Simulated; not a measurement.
**Geometry relaxation of Mg₂Sn (part 1 of 2)**

- system: Mg₂Sn (Fm-3m, 3 atoms in the cell)
- method: DFT PBE, scalar-relativistic, plane waves, PAW, no spin polarisation

The structure derives from a Materials Project entry. It belongs to a series of runs on one base structure; here: structure listed in a database for this formula (Fm-3m, No. 225). Figures and captions count atoms from 1; the log counts them from 0 in places.

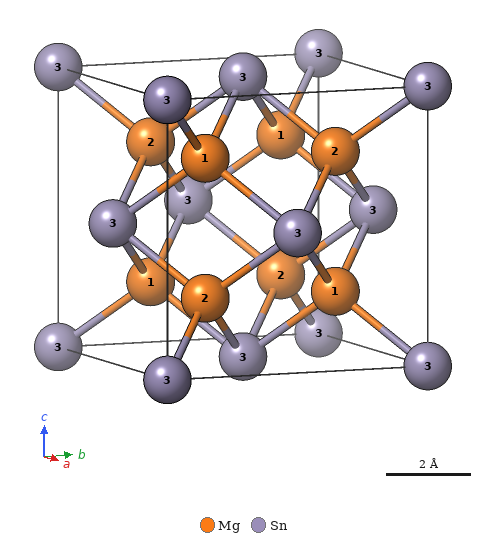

**Figure 1.** The input geometry (ball-and-stick view of the cell 4 times as large as that of the calculation, set on its symmetry axes, seen slightly off an axis; atoms are numbered from 1 in the order of the input). Near neighbours in the crystal (not all of them lie inside the picture): Mg has 4 Sn at 2.93 Å; Sn has 8 Mg at 2.93 Å.

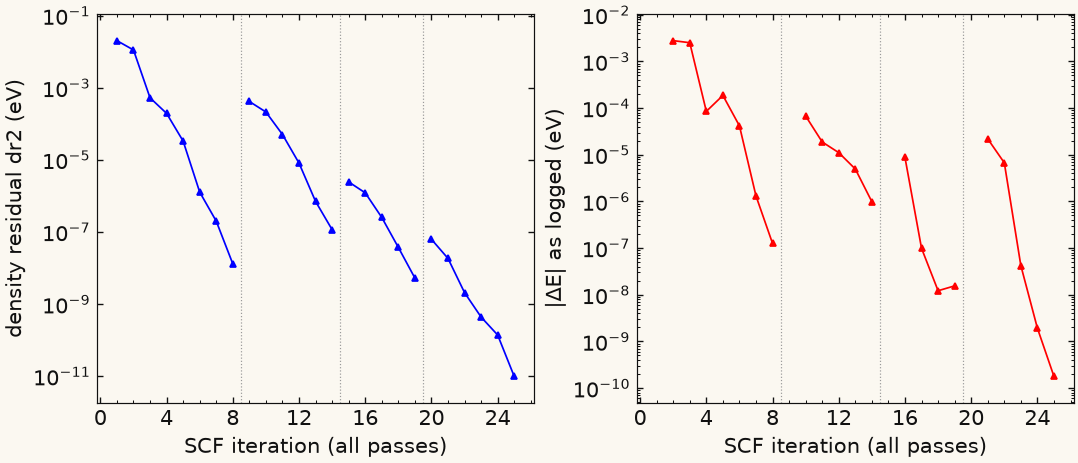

**Figure 2.** Convergence of the self-consistent field: density residual dr2 and size of the energy change against the SCF iteration. The dotted lines part the SCF passes of the relaxation: geometry steps, rejected trials and re-solves on a re-selected basis. The passes take 8, 6, 5 and 6 iterations.

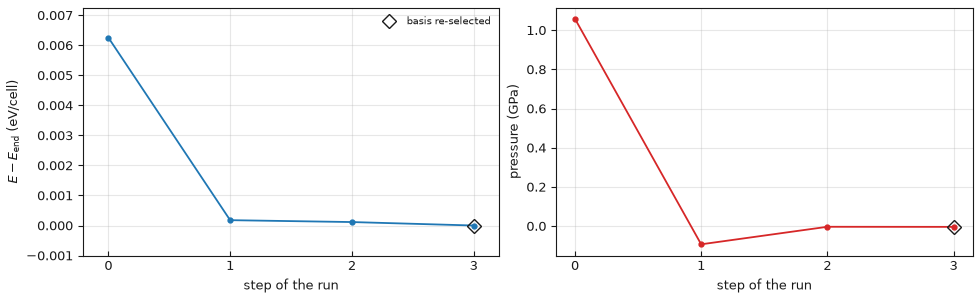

**Figure 3.** Progress of the relaxation, step by step (the first geometry is step 0 here and step 1 in the log).

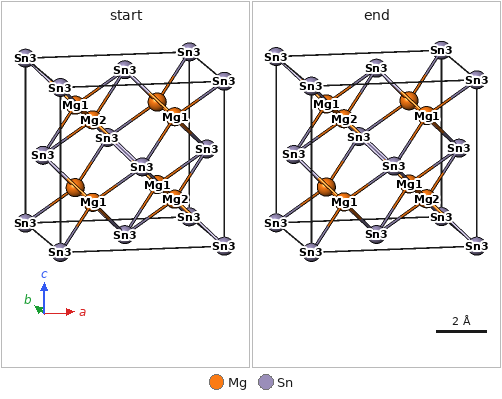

**Figure 4.** Before (left) and after (right) the relaxation, at one scale (ball-and-stick view of the cell 4 times as large as that of the calculation, set on its symmetry axes, seen slightly off an axis). After 2 geometry steps the energy has fallen by 6.1 meV per cell of the calculation. All forces vanish by symmetry, so only the cell relaxes. Pressure: 1.06 GPa at the start and 0.00 GPa at the end. No atom moves by more than 0.005 Å relative to the cell. The drawn cell changes as follows: a = b = c 6.760 → 6.817 Å (+0.8 %); the volume changes by +2.5 %. Among the contacts that change: Mg1–Sn3 2.927 → 2.952 Å. The space group stays Fm-3m (No. 225). A last SCF at the same geometry on a re-selected plane-wave basis shifts the energy by −0.1 meV per cell of the calculation. (Atoms are counted from 1 in the order of the input.)

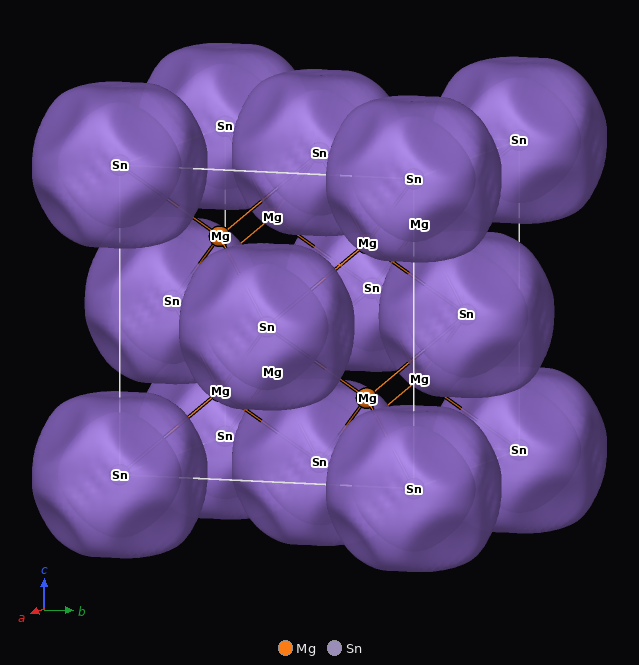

**Figure 5.** Isosurface of the electron localisation function at 0.5 (purple), seen slightly off an axis. Only the valence region is drawn (cores and ρ < 0.01 e/Å³ removed). Sticks mark near contacts. The outline is the cell set on symmetry axes. Profiles from the grid: Mg–Sn (2.95 Å): the ELF is about 0.65 at the midpoint (no localised pair between them). The fields are those of the smooth PAW valence density.

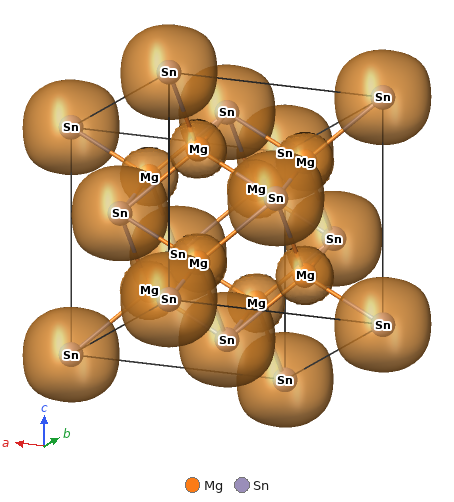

**Figure 6.** Isosurface of the valence charge density (pseudo) at 0.2 e/Å³ (orange), seen at an oblique angle. Sticks mark near contacts. The outline is the cell set on symmetry axes. At this value the density breaks into separate islands; it holds about 85 % of the electrons treated as valence (semicore included). It is pinched off along the Mg–Sn (2.95 Å) contacts. On the grid the lowest density along these lines, outside the cores, is 0.15 e/Å³ (Mg–Sn, 2.95 Å).

The input that produced these results follows, with the program's output.

## Input file
```yaml
crystal:
  lattice:
    - [0.0, 3.3801536934, 3.3801536934]
    - [3.3801536934, 0.0, 3.3801536934]
    - [3.3801536934, 3.3801536934, 0.0]
  atoms:
    - { symbol: Mg, position: [0.25, 0.25, 0.25] }
    - { symbol: Mg, position: [0.75, 0.75, 0.75] }
    - { symbol: Sn, position: [0.0, 0.0, 0.0] }
basis:
  ecutwfc: 420
kpoints:
  mp_grid: { grid: [12, 12, 12] }
hamiltonian:
  xc: pbe
scf:
  occupations: { method: gaussian, width: 0.1 }
output:
  forces: true
  stress: true
  eigenvalues: true
  write_density: true
  write_potential: true
  elf: true
  volumetric_format: npy
relax:
  adjacent_minimum: "off"
  f_tol: 0.01
  max_steps: 80
  cell: { stress_tol: 0.05 }
```

Run as:
```bash
dft run input.yaml --threads 1 --pin off --max-ram 2560MiB --backend cpu --events-out ev --progress --plain --runs-dir out
```

## The program's output
```
Engine: dft, aarch64-unknown-linux-gnu
Pseudopotentials: kind: paw
Pseudopotential: Mg, paw, valence charge 10, recommended cutoff 420 eV (normal), Mg.paw
Pseudopotential: Sn, paw, valence charge 14, recommended cutoff 420 eV (normal), Sn.paw
Functional definition: PBE
  parameter kappa = 0.804
  parameter beta = 0.06672455060314922
  exchange = pbe_x(kappa = kappa, mu = beta*pi^2/3)
  correlation = pbe_c(beta = beta)
Crystal: 3 atoms, lattice volume = 77.239 Å³
Basis set: ecut = 420 eV, 1459 PW (Γ), exchange–correlation on 64×64×64 points (8 copies of the dense FFT grid, shifted against one another)
Bands: 21, of which v1, the nominal top of the filled ones, is band 17 counted from 1 (16 counted from 0)
Symmetry: 48 space group operations
Space group: Fm-3m (ITA 225), of the structure as read, at distance tolerance 4.3e-5 Å
k-points: 72 of 1728
Non-local potential: Mg, projectors of the file, l = 0: 3, l = 1: 2, l = 2: 1
Non-local potential: Sn, projectors of the file, l = 0: 2, l = 1: 2, l = 2: 2, l = 3: 2
PAW form: soft (Blöchl's): semilocal exchange-correlation on the pseudo side does not see the compensation charge
PAW one-centre angular grid: Mg, 110 points (default); XC on 64 Gauss nodes
PAW one-centre angular grid: Sn, 590 points (default); XC on 64 Gauss nodes
Initial density: superposition of atomic densities (neutral atoms: chi_scale 0, normalization atom), corrected by the library's trained network
Initial wavefunctions: pseudopotential atomic-orbital guess
Functional: x = pbe(κ = 0.804, μ = 0.2195149727645171), c = pbe(β = 0.06672455060314922)
SCF iter   1: F=—  HF=-9872.392015 eV  |F-HF|=—  |Δ(HF+E_count)|=         —  Δρ=3.30e-3  dr2=2.03e-2  ethr=1.77e-3  ⟨swp⟩=6.1  Hψ=7535  notcnv=0
preconditioner: auto → Kerker (q_TF=auto, 2.380 Å⁻¹)  [metal: Δε(μ)=0.042 eV  Ē_g=6.726 eV  σ=0.100 eV  W_gap=0.23  n_scr=14 (ndim 8)  ℏωp=12.0 eV  f_vac=0.042  D(μ)=0.36/eV (n_scr^D=0)]
SCF iter   2: F=—  HF=-9872.389229 eV  |F-HF|=—  |Δ(HF+E_count)|=   2.79e-3  Δρ=2.37e-3  dr2=1.12e-2  ethr=5.98e-5  ⟨swp⟩=1.1  Hψ=2098  notcnv=0
SCF iter   3: F=—  HF=-9872.386710 eV  |F-HF|=—  |Δ(HF+E_count)|=   2.52e-3  Δρ=5.95e-4  dr2=5.27e-4  ethr=3.29e-5  ⟨swp⟩=2.0  Hψ=1795  notcnv=0
SCF iter   4: F=—  HF=-9872.386795 eV  |F-HF|=—  |Δ(HF+E_count)|=   8.51e-5  Δρ=3.28e-4  dr2=1.95e-4  ethr=1.55e-6  ⟨swp⟩=2.0  Hψ=2039  notcnv=0
SCF iter   5: F=—  HF=-9872.386982 eV  |F-HF|=—  |Δ(HF+E_count)|=   1.87e-4  Δρ=1.40e-4  dr2=3.32e-5  ethr=5.75e-7  ⟨swp⟩=2.0  Hψ=1779  notcnv=0
SCF iter   6: F=—  HF=-9872.387024 eV  |F-HF|=—  |Δ(HF+E_count)|=   4.17e-5  Δρ=4.26e-5  dr2=1.28e-6  ethr=9.76e-8  ⟨swp⟩=3.0  Hψ=2606  notcnv=0
SCF iter   7: F=—  HF=-9872.387025 eV  |F-HF|=—  |Δ(HF+E_count)|=   1.31e-6  Δρ=1.57e-5  dr2=2.00e-7  ethr=3.76e-9  ⟨swp⟩=2.0  Hψ=2740  notcnv=0
SCF iter   8: F=-9872.387025 eV  HF=-9872.387025 eV  |F-HF|=4.45e-9  |Δ(HF+E_count)|=   1.26e-7  Δρ=3.54e-6  dr2=1.31e-8  ethr=2.94e-10  ⟨swp⟩=10.4  Hψ=10767  notcnv=0
SCF 1 converged in 8 iterations: F = -9872.387025 eV  dr2 = 1.31e-8
  greatest PAW one-centre occupation: 1.000 electrons in one spin orbital (limit 2), on the Mg atom at site 1 (counted from 0), in its partial waves of l = 0
relax step   1: F+E_penalty+E_count = -9872.38702494 eV  Δ(F+E_penalty+E_count) = +0.000e0 eV  max|allowed force component| = 5.860e-17 eV/Å  Δτ_max = 0.0000 Å  P = +1.059 GPa  Ω = 77.239 Å³  (8 SCF iters, dr2 threshold 1.00e-7 eV, accepted)
Crystal: 3 atoms, lattice volume = 79.359 Å³
Basis set: ecut = 420 eV, 1471 PW (Γ), exchange–correlation on 64×64×64 points (8 copies of the dense FFT grid, shifted against one another)
Initial density: handed on by an earlier stage of this run
Initial wavefunctions: those handed on with the density
iter 1 solved again at ethr=1.15e-6 eV; its pass at ethr=3.10e-3 eV (dr2=3.91e-4 eV) is discarded
SCF iter   1: F=—  HF=-9872.393136 eV  |F-HF|=—  |Δ(HF+E_count)|=         —  Δρ=6.49e-4  dr2=4.17e-4  ethr=1.15e-6  ⟨swp⟩=2.0  Hψ=9042  notcnv=0
preconditioner: auto → Kerker (q_TF=auto, 2.369 Å⁻¹)  [metal: Δε(μ)=0.054 eV  Ē_g=6.642 eV  σ=0.100 eV  W_gap=0.29  n_scr=14 (ndim 8)  ℏωp=11.8 eV  f_vac=0.037  D(μ)=0.32/eV (n_scr^D=0)]
SCF iter   2: F=—  HF=-9872.393069 eV  |F-HF|=—  |Δ(HF+E_count)|=   6.77e-5  Δρ=4.41e-4  dr2=2.13e-4  ethr=1.15e-6  ⟨swp⟩=1.9  Hψ=2108  notcnv=0
SCF iter   3: F=—  HF=-9872.393087 eV  |F-HF|=—  |Δ(HF+E_count)|=   1.88e-5  Δρ=1.55e-4  dr2=5.06e-5  ethr=6.26e-7  ⟨swp⟩=1.2  Hψ=1538  notcnv=0
SCF iter   4: F=—  HF=-9872.393099 eV  |F-HF|=—  |Δ(HF+E_count)|=   1.11e-5  Δρ=6.37e-5  dr2=8.14e-6  ethr=1.49e-7  ⟨swp⟩=2.0  Hψ=1637  notcnv=0
SCF iter   5: F=—  HF=-9872.393103 eV  |F-HF|=—  |Δ(HF+E_count)|=   4.95e-6  Δρ=2.35e-5  dr2=7.05e-7  ethr=2.39e-8  ⟨swp⟩=2.0  Hψ=1807  notcnv=0
SCF iter   6: F=-9872.393105 eV  HF=-9872.393104 eV  |F-HF|=9.77e-8  |Δ(HF+E_count)|=   9.86e-7  Δρ=9.21e-6  dr2=1.16e-7  ethr=8.82e-10  ⟨swp⟩=10.5  Hψ=10743  notcnv=0
SCF 2 converged in 6 iterations: F = -9872.393105 eV  dr2 = 1.16e-7
```

Run time: the PBE cell relaxation behind this (3 atoms in its input) took 25 s of wall time on one thread of Arm Neoverse V2, with a peak memory of 0.41 GiB. The host was shared, so the time is rough. The program was a development build.
